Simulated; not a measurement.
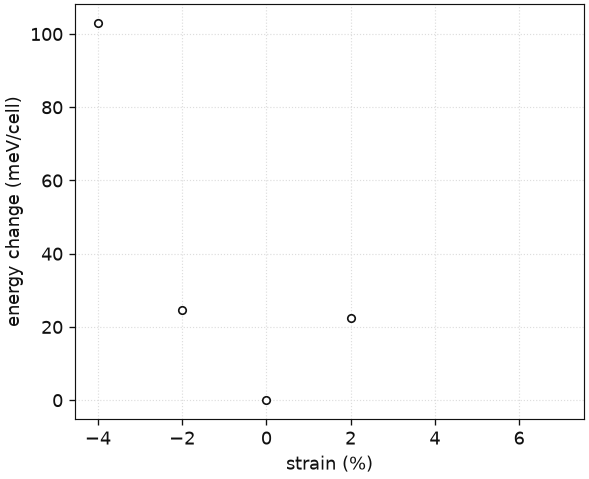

The plot gives the computed energy change against strain for InSe (a slab or sheet, periodic in two directions).

The given structure:
```xyz
4
Lattice="4.0266 0.0000 0.0000 -2.0133 3.4871 0.0000 0.0000 0.0000 36.7212" Properties=species:S:1:pos:R:3 pbc="T T T"
Se    0.0000    0.0000   15.6671
In    2.0133    1.1624   16.9630
In    2.0133    1.1624   19.7575
Se    0.0000    0.0000   21.0530
```

Computed with an electronic-structure code: a free-standing sheet under strain in its plane, atoms relaxed at each strain, energy counts from the given unstrained cell, the sheet is isolated along c, plane waves with PAW datasets, Γ-centred k mesh. Level: PBE with D3(BJ), no spin polarisation.

wave cutoff 420 eV; k mesh 12×12×1; occupations Gaussian; smearing width 0.02 eV; boundary isolated; strain kind biaxial.

The points at strain 4 % and 7 % are left out of the plot. What values does the calculation give there?

| strain (%) | energy change (meV/cell) |
| --- | --- |
| 4 | 86 |
| 7 | 246 |

Limits of the calculation: a crossing between the sampled k points may be missed; structure snapped to symmetry; xc potential rough in thin density.

Wall times with 4 atoms in the input: PBE+D3(BJ) relaxation (5 runs), 41 to 72 s each; PBE+D3(BJ) cell relaxation, 66 s. They ran on 2 threads of Intel Xeon 6975P-C (Granite Rapids). Each time covers all that its run computed. The hosts were shared, so the times are rough. The program was a development build.
